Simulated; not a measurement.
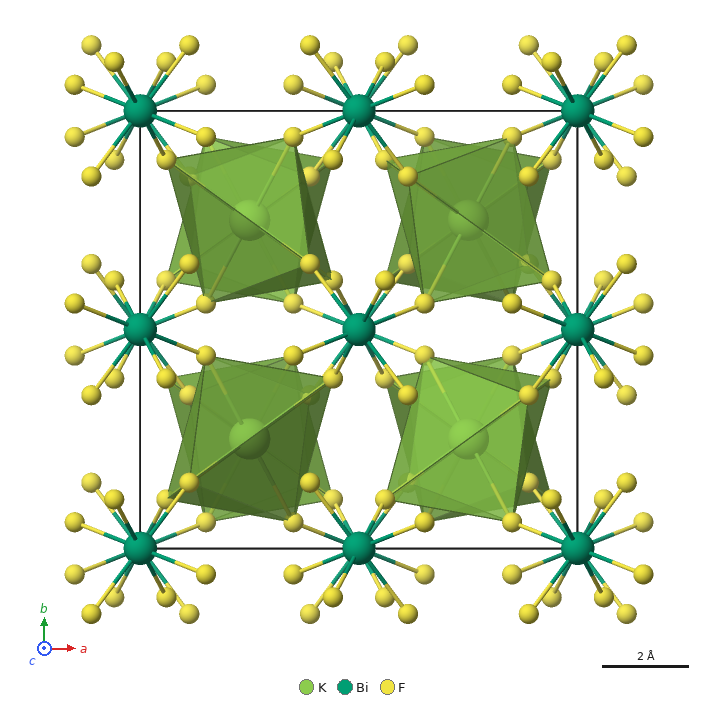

Crystal structure, polyhedral style, seen along the c axis. Thin lines show the conventional unit cell, with boundary atoms drawn in all their periodic places. Some neighbours outside the box are added.

Cell dimensions are a = 10.292 Å, b = 10.292 Å, c = 10.292 Å, α = 90.00°, β = 90.00°, γ = 90.00°.

Counted as bonded: Bi–F up to 2.55 Å, F–K up to 3.31 Å (cut-off distances).

The composition is KBiF6.

**What are the crystal system and the lattice centring?**

Body-centred cubic.

**What does the coordination shell of K look like?**

Each K has six F at about 2.6 Å.

**Which atoms are bonded to Bi?**

Each Bi has six F in an octahedral arrangement at about 2.0 Å.

**Describe the connectivity.**

With all bonds counted the structure is a three-dimensional framework. Leaving out the bonds to K, what remains is separate BiF6 groups.

The structure was taken from a structure listed in the Materials Project. Earlier steps of the study may have refined or changed the cell and positions. A calculation with the program used it as input.

The run behind this (32 atoms in its input) took 66 s (wall time) on one thread of Arm Neoverse V2. Launch command: `dft run input.yaml --threads 1 --pin off --max-ram 3072MiB --backend cpu --events-out ev --progress --plain --runs-dir out`. The host was shared with other jobs. The program was a development build.
